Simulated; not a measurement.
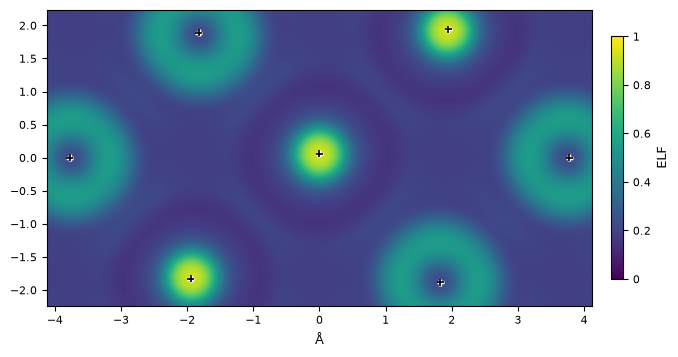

The electron localisation function on a plane through atoms (crosses mark nuclei in the plane).

Computed with Kohn-Sham DFT of a periodic cell, PBEsol, built-in PAW.

Candidates:
A. TeRh, a = 3.99 Å, b = 3.99 Å, c = 5.66 Å, α = 90.00°, β = 90.00°, γ = 120.00°. Space group P6₃/mmc.
B. CuPd, a = 4.69 Å, b = 2.71 Å, c = 4.50 Å, α = 90.00°, β = 110.34°, γ = 90.00°. Space group C2; a structure from a database of computed crystals, not necessarily the ambient phase; changed on purpose from its base cell (atoms moved at random by about 0.05 A); computed pressure about −4 GPa in this cell.
C. AlGaAs2, a = 4.04 Å, b = 4.04 Å, c = 19.77 Å, α = 90.00°, β = 90.00°, γ = 120.00°. Space group R3m; a structure from a database of computed crystals, not necessarily the ambient phase.

### Which system is this?

Candidate B: CuPd on the (111) plane of the conventional cell, which holds Pd and Cu. Cu–Pd (2.59 Å): the ELF is about 0.20 at the midpoint; no shared electron pair shows on this line. Pd–Pd (2.71 Å): the ELF is about 0.20 at the midpoint; no shared electron pair shows on this line.

Wall-clock times: PBEsol band structure (4 atoms), 18 s; PBEsol single point (2 runs, 2 to 4 atoms), 19 to 42 s each. They ran on one thread of Intel Xeon at 2.3 GHz. Each time covers all that its run computed. The hosts were shared, and the program was a development build.
